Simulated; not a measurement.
**Run report: PtTe2, geometry relaxation (part 2 of 2)**

The same run, continued: PtTe2 (P-3m1, 3 atoms in the cell); DFT PBE+D3(BJ), scalar-relativistic, plane waves, PAW, no spin polarisation; cutoff 420 eV, 12×12×8 k-mesh, Gaussian smearing of 0.1 eV. The structure derives from an entry of the Crystallography Open Database.

Geometry of the input (Å; fractional positions):
```
4.0459  0.0000  0.0000
-2.0229  3.5038  0.0000
0.0000  0.0000  5.1478
Te 0.3333  0.6667  0.2650
Te 0.6667  0.3333  0.7350
Pt 0.0000  0.0000  0.0000
```

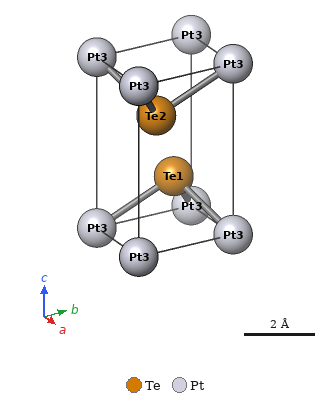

The geometry at step 2 of the log (ball-and-stick view of the cell of the calculation, seen slightly off an axis; atoms are numbered from 1 in the order of the input).

The program's output, continued
```
SCF iter   1: F=—  HF=-26485.741892 eV  |F-HF|=—  |Δ(HF+E_count)|=         —  Δρ=1.26e-3  dr2=4.87e-4  ethr=1.06e-6  ⟨swp⟩=2.3  Hψ=22954  notcnv=0
preconditioner: auto → Kerker (q_TF=auto, 2.564 Å⁻¹)  [metal: Δε(μ)=0.007 eV  Ē_g=8.967 eV  σ=0.100 eV  W_gap=0.04  n_scr=22 (ndim 8)  ℏωp=20.4 eV  f_vac=0.009  D(μ)=1.38/eV (n_scr^D=8)]
SCF iter   2: F=—  HF=-26485.741877 eV  |F-HF|=—  |Δ(HF+E_count)|=   1.53e-5  Δρ=7.24e-4  dr2=1.83e-4  ethr=9.75e-7  ⟨swp⟩=1.0  Hψ=3930  notcnv=0
SCF iter   3: F=—  HF=-26485.741880 eV  |F-HF|=—  |Δ(HF+E_count)|=   3.47e-6  Δρ=1.16e-4  dr2=8.97e-6  ethr=3.66e-7  ⟨swp⟩=2.0  Hψ=5155  notcnv=0
SCF iter   4: F=—  HF=-26485.741890 eV  |F-HF|=—  |Δ(HF+E_count)|=   9.77e-6  Δρ=4.20e-5  dr2=1.43e-6  ethr=1.79e-8  ⟨swp⟩=2.6  Hψ=6304  notcnv=0
SCF iter   5: F=—  HF=-26485.741892 eV  |F-HF|=—  |Δ(HF+E_count)|=   1.54e-6  Δρ=1.17e-5  dr2=1.44e-7  ethr=2.86e-9  ⟨swp⟩=2.0  Hψ=5128  notcnv=0
SCF iter   6: F=—  HF=-26485.741892 eV  |F-HF|=—  |Δ(HF+E_count)|=   5.92e-8  Δρ=4.50e-6  dr2=2.69e-8  ethr=2.88e-10  ⟨swp⟩=2.4  Hψ=6010  notcnv=0
SCF iter   7: F=—  HF=-26485.741892 eV  |F-HF|=—  |Δ(HF+E_count)|=   1.23e-8  Δρ=1.72e-6  dr2=4.28e-9  ethr=5.37e-11  ⟨swp⟩=2.7  Hψ=6492  notcnv=0
SCF iter   8: F=—  HF=-26485.741892 eV  |F-HF|=—  |Δ(HF+E_count)|=   1.12e-9  Δρ=5.29e-7  dr2=3.51e-10  ethr=8.56e-12  ⟨swp⟩=2.0  Hψ=5355  notcnv=0
SCF iter   9: F=—  HF=-26485.741892 eV  |F-HF|=—  |Δ(HF+E_count)|=  1.82e-11  Δρ=1.72e-7  dr2=3.50e-11  ethr=1.00e-12  ⟨swp⟩=2.1  Hψ=5078  notcnv=0
SCF iter  10: F=-26485.741892 eV  HF=-26485.741892 eV  |F-HF|=3.64e-12  |Δ(HF+E_count)|=  1.82e-11  Δρ=7.27e-8  dr2=4.70e-12  ethr=1.00e-12  ⟨swp⟩=6.1  Hψ=16905  notcnv=0
SCF 3 converged in 10 iterations: F = -26485.741892 eV  dr2 = 4.70e-12
relax step   3: F+E_penalty+E_count = -26485.74189187 eV  Δ(F+E_penalty+E_count) = -1.766e-3 eV  max|allowed force component| = 5.826e-3 eV/Å  Δτ_max = 0.0099 Å  P = -0.042 GPa  Ω = 72.542 Å³  energy of the carried Pulay correction = +1.164e-4 eV  (10 SCF iters, accepted)
Crystal: 3 atoms, lattice volume = 72.420 Å³
iter 1 solved again at ethr=9.13e-8 eV; its pass at ethr=3.10e-3 eV (dr2=4.57e-5 eV) is discarded
SCF iter   1: F=—  HF=-26485.742075 eV  |F-HF|=—  |Δ(HF+E_count)|=         —  Δρ=1.80e-4  dr2=1.27e-5  ethr=9.13e-8  ⟨swp⟩=3.0  Hψ=20702  notcnv=0
preconditioner: auto → Kerker (q_TF=auto, 2.565 Å⁻¹)  [metal: Δε(μ)=0.019 eV  Ē_g=8.973 eV  σ=0.100 eV  W_gap=0.10  n_scr=22 (ndim 8)  ℏωp=20.5 eV  f_vac=0.008  D(μ)=1.37/eV (n_scr^D=8)]
SCF iter   2: F=—  HF=-26485.742085 eV  |F-HF|=—  |Δ(HF+E_count)|=   9.56e-6  Δρ=1.06e-4  dr2=5.90e-6  ethr=2.55e-8  ⟨swp⟩=1.0  Hψ=3930  notcnv=0
SCF iter   3: F=—  HF=-26485.742085 eV  |F-HF|=—  |Δ(HF+E_count)|=   1.18e-7  Δρ=2.21e-5  dr2=1.07e-6  ethr=1.18e-8  ⟨swp⟩=2.2  Hψ=5080  notcnv=0
SCF iter   4: F=—  HF=-26485.742085 eV  |F-HF|=—  |Δ(HF+E_count)|=   1.44e-7  Δρ=1.30e-5  dr2=1.95e-7  ethr=2.13e-9  ⟨swp⟩=1.9  Hψ=4260  notcnv=0
SCF iter   5: F=-26485.742085 eV  HF=-26485.742085 eV  |F-HF|=5.88e-9  |Δ(HF+E_count)|=   1.12e-8  Δρ=3.27e-6  dr2=1.07e-8  ethr=1.92e-10  ⟨swp⟩=10.0  Hψ=26890  notcnv=0
SCF 4 converged in 5 iterations: F = -26485.742085 eV  dr2 = 1.07e-8
relax step   4: F+E_penalty+E_count = -26485.74208467 eV  Δ(F+E_penalty+E_count) = -1.928e-4 eV  max|allowed force component| = 3.376e-3 eV/Å  Δτ_max = 0.0012 Å  P = +0.009 GPa  Ω = 72.420 Å³  energy of the carried Pulay correction = +1.493e-4 eV  (5 SCF iters, dr2 threshold 9.58e-8 eV, accepted)
Initial wavefunctions: pseudopotential atomic-orbital guess (no wavefunctions were taken with the density)
iter 1 solved again at ethr=9.34e-8 eV; its pass at ethr=3.10e-3 eV (dr2=4.67e-5 eV) is discarded
SCF iter   1: F=—  HF=-26485.741812 eV  |F-HF|=—  |Δ(HF+E_count)|=         —  Δρ=1.18e-4  dr2=2.48e-7  ethr=9.34e-8  ⟨swp⟩=3.9  Hψ=26895  notcnv=0
preconditioner: auto → Kerker (q_TF=auto, 2.565 Å⁻¹)  [metal: Δε(μ)=0.019 eV  Ē_g=8.973 eV  σ=0.100 eV  W_gap=0.11  n_scr=22 (ndim 8)  ℏωp=20.5 eV  f_vac=0.008  D(μ)=1.37/eV (n_scr^D=8)]
SCF iter   2: F=—  HF=-26485.741902 eV  |F-HF|=—  |Δ(HF+E_count)|=   8.96e-5  Δρ=5.98e-5  dr2=6.67e-8  ethr=4.97e-10  ⟨swp⟩=2.0  Hψ=6905  notcnv=0
SCF iter   3: F=—  HF=-26485.741930 eV  |F-HF|=—  |Δ(HF+E_count)|=   2.81e-5  Δρ=2.59e-6  dr2=2.89e-9  ethr=1.33e-10  ⟨swp⟩=2.3  Hψ=5565  notcnv=0
SCF iter   4: F=—  HF=-26485.741930 eV  |F-HF|=—  |Δ(HF+E_count)|=   3.66e-8  Δρ=8.57e-7  dr2=1.02e-9  ethr=5.79e-12  ⟨swp⟩=2.1  Hψ=4935  notcnv=0
SCF iter   5: F=—  HF=-26485.741930 eV  |F-HF|=—  |Δ(HF+E_count)|=  5.97e-10  Δρ=4.45e-7  dr2=3.28e-10  ethr=2.05e-12  ⟨swp⟩=2.0  Hψ=5010  notcnv=0
SCF iter   6: F=-26485.741930 eV  HF=-26485.741930 eV  |F-HF|=7.28e-12  |Δ(HF+E_count)|=  3.13e-10  Δρ=1.16e-7  dr2=1.26e-11  ethr=1.00e-12  ⟨swp⟩=5.3  Hψ=19541  notcnv=0
SCF 5 converged in 6 iterations: F = -26485.741930 eV  dr2 = 1.26e-11
relax step   5: F+E_penalty+E_count = -26485.74192998 eV  Δ(F+E_penalty+E_count) = +1.547e-4 eV  max|allowed force component| = 3.404e-3 eV/Å  Δτ_max = 0.0000 Å  P = +0.010 GPa  Ω = 72.420 Å³  stress off target by 1.52e-2 GPa  SCF on the basis re-selected at this cell (its energy is not comparable with the rows above)  (6 SCF iters)
basis re-selected at this cell: Δ(F+E_penalty+E_count) = +1.547e-4 eV, ΔP = +0.001 GPa vs the last step (what re-selecting the basis moved, of the pressure what is left beyond the Pulay correction that the steps carried, after the strain that the cell walked since its last selection, with what the two solves' SCF thresholds leave and, on support functions, any second-order correction that the steps lacked; it is no measure of the basis error at this ecutwfc). This SCF's stress stands 1.52e-2 GPa from its target on what of the cell is left free (relax.cell.stress_tol is 5.00e-2 GPa) and its largest allowed force component is 3.40e-3 eV/Å (relax.f_tol is 5.00e-3 eV/Å): within both
SCF converged after 6 iterations
Free energy (F): -26485.741930 eV
Harris-Foulkes:  -26485.741930 eV  (|F-HF|=7.28e-12)
Internal energy: -26485.735085 eV  (E = F + TS)
E sigma→0 (E₀):  -26485.738507 eV
Entropy (-TS):   -0.006845 eV (-2.282 meV/atom)
Fermi energy:    14.007472 eV
--- Per-component energies (eV) ---
  E_band       = -685.772946
  E_kinetic    = 1001.638597
  E_local      = -4341.327150  (includes V_loc(G=0)·N_el)
  E_nonlocal   = -421.349808
  E_hartree    = 2319.089317
  E_xc         = -511.992424
  E_vxc        = -513.383096  (∫ρ·V_xc dr)
  E_paw        = -18779.315923  (= ΣΔE_a)
  E_vpaw       = -1049.529961  (= ΣTr[D̂ρ^β])
  E_aug_tail   = -0.000132  (compensation charges beyond the density's cutoff)
  E_ewald      = -5750.778721
  E_disp       = -1.698841  (pairwise vdW)
  E_smearing   = -0.006845  (= −TS)
  E_closure    = 0.000000  (closes the sum)
  Σ components = -26485.741930   (vs F -26485.741930, Δ=0.00e0)
--- Forces (eV/Å), atoms counted from 1 ---
  atom   1  Te    -0.00000000     0.00000000    -0.00340433
  atom   2  Te     0.00000000    -0.00000000     0.00340433
  atom   3  Pt     0.00000000    -0.00000000     0.00000000
  max |Σ_I F_I| component: 5.78e-19 eV/Å
--- Stress (GPa, compression-positive) ---
        0.015247      -0.000000      -0.000000
       -0.000000       0.015247       0.000000
       -0.000000       0.000000       0.000330
  P = ⅓ Tr σ = 0.0103 GPa (0.103 kbar)
--- Band table (eV; the first three rows and the last of 131) ---
  k-point 0: bands = ["-85.0480", "-39.3089", "-39.3089", "-39.2262", "-23.5766", "-23.5766", "-23.5638", "-23.5565", "-23.5543", "-23.5543", "-23.5530", "-23.5530", "-23.5452", "-23.5452", "-0.0765", "3.5427", "7.2662", "8.3668", "8.3668", "10.3244", "10.3244", "11.3641", "13.5286", "13.5286", "14.7820", "14.7820", "15.6098", "16.6353", "18.2188", "20.0056"]
  k-point 1: bands = ["-85.0480", "-39.3089", "-39.3089", "-39.2262", "-23.5760", "-23.5760", "-23.5638", "-23.5566", "-23.5560", "-23.5560", "-23.5516", "-23.5516", "-23.5455", "-23.5455", "0.0045", "3.2461", "7.6231", "8.3843", "8.3843", "10.3166", "10.3166", "11.3841", "13.3432", "13.3432", "15.0266", "15.0266", "15.1604", "16.7508", "18.5714", "19.9002"]
  k-point 2: bands = ["-85.0480", "-39.3089", "-39.3089", "-39.2262", "-23.5743", "-23.5743", "-23.5635", "-23.5585", "-23.5585", "-23.5567", "-23.5502", "-23.5502", "-23.5461", "-23.5461", "0.2446", "2.5959", "8.4257", "8.4275", "8.4275", "10.2994", "10.2994", "11.4485", "13.0157", "13.0157", "14.2047", "15.5276", "15.5276", "17.1760", "19.1774", "19.6056"]
  k-point 130: bands = ["-85.0480", "-39.3110", "-39.3110", "-39.2260", "-23.5693", "-23.5678", "-23.5678", "-23.5552", "-23.5521", "-23.5521", "-23.5517", "-23.5516", "-23.5516", "-23.5508", "2.3001", "2.3001", "7.9099", "7.9099", "8.2370", "9.6914", "10.0713", "10.0713", "10.5977", "11.3362", "11.3362", "16.7070", "16.7070", "19.9048", "20.8876", "20.9272"]
--- Relaxed structure (4 steps of the walk, 3 accepted, 1 SCFs on fresh bases) ---
  F+E_penalty+E_count = -26485.74192998 eV   max|allowed force component| = 3.404e-3 eV/Å   (the final SCF, on the basis selected at the relaxed cell)
  cell:  # Å, volume = 72.4201 Å³
    - [4.052905972409916, -2.4861782161278714e-34, -2.7902117249747267e-18]
    - [-2.026452986204958, 3.5099195312566605, 1.395105862487365e-18]
    - [-3.550155891446031e-18, 1.265326234875757e-33, 5.0909091834165245]
  atoms:
    - { symbol: Te, position: [0.3333333333333333, 0.6666666666666666, 0.2671519527363561] }
    - { symbol: Te, position: [0.6666666666666666, 0.3333333333333333, 0.7328480472636439] }
    - { symbol: Pt, position: [-9.991518685327715e-35, 2.0392816031037668e-84, 0.0] }
```

Trajectory as extended XYZ (Å, eV, eV/Å), 5 frames, from step=1 to step=5
```
3
Lattice="4.0459 0.0000 0.0000 -2.0229 3.5038 0.0000 0.0000 0.0000 5.1478" Properties=species:S:1:pos:R:3:forces:R:3 step=1 energy=-26485.74013 pressure_GPa=-0.12
Te    0.0000    2.3359    1.3642    0.0000   0.0000   0.0443
Te    2.0229    1.1679    3.7836    0.0000   0.0000  -0.0443
Pt    0.0000    0.0000    0.0000    0.0000   0.0000   0.0000
3
Lattice="4.0405 0.0000 0.0000 -2.0202 3.4991 0.0000 0.0000 0.0000 5.0672" Properties=species:S:1:pos:R:3:forces:R:3 step=2 energy=-26485.73633 pressure_GPa=0.20 accepted=F
Te    0.0000    2.3328    1.3797    0.0000   0.0000  -0.2134
Te    2.0202    1.1664    3.6875    0.0000   0.0000   0.2134
Pt    0.0000    0.0000    0.0000    0.0000   0.0000   0.0000
3
Lattice="4.0494 0.0000 0.0000 -2.0247 3.5069 0.0000 0.0000 0.0000 5.1083" Properties=species:S:1:pos:R:3:forces:R:3 step=3 energy=-26485.74189 pressure_GPa=-0.04
Te    0.0000    2.3379    1.3635    0.0000   0.0000  -0.0058
Te    2.0247    1.1690    3.7448    0.0000   0.0000   0.0058
Pt    0.0000    0.0000    0.0000    0.0000   0.0000   0.0000
3
Lattice="4.0529 0.0000 0.0000 -2.0265 3.5099 0.0000 0.0000 0.0000 5.0909" Properties=species:S:1:pos:R:3:forces:R:3 step=4 energy=-26485.74209 pressure_GPa=0.01
Te    0.0000    2.3399    1.3600    0.0000   0.0000  -0.0034
Te    2.0265    1.1700    3.7309    0.0000   0.0000   0.0034
Pt    0.0000    0.0000    0.0000    0.0000   0.0000   0.0000
3
Lattice="4.0529 0.0000 0.0000 -2.0265 3.5099 0.0000 0.0000 0.0000 5.0909" Properties=species:S:1:pos:R:3:forces:R:3 step=5 energy=-26485.74193 pressure_GPa=0.01
Te    0.0000    2.3399    1.3600    0.0000   0.0000  -0.0034
Te    2.0265    1.1700    3.7309    0.0000   0.0000   0.0034
Pt    0.0000    0.0000    0.0000    0.0000   0.0000   0.0000
```

Summary

```json
{"quantity": "outcome", "value": "converged"}
{"quantity": "space group (tolerance 0.01 Å)", "value": "P-3m1 (164)"}
{"quantity": "electrons treated", "value": "50"}
{"quantity": "free energy", "value": "−26485.7419 eV"}
{"quantity": "Fermi energy", "value": "14.007 eV"}
{"quantity": "gap on the k-point mesh", "value": "none (metallic)"}
{"quantity": "pressure", "value": "0.01 GPa"}
{"quantity": "final volume", "value": "72.42 Å³"}
{"quantity": "largest force (length of the vector) at the end", "value": "0.003 eV/Å"}
{"quantity": "final cell", "value": "a = 4.053 Å, b = 4.053 Å, c = 5.091 Å, α = 90.00°, β = 90.00°, γ = 120.00°"}
{"quantity": "hardware", "value": "1 thread of Intel Xeon (Sapphire Rapids), 64 GiB of memory available, shared host"}
{"quantity": "wall time", "value": "48 s"}
{"quantity": "peak memory", "value": "0.67 GiB"}
```

Spin–orbit coupling is left out, which matters for Pt.
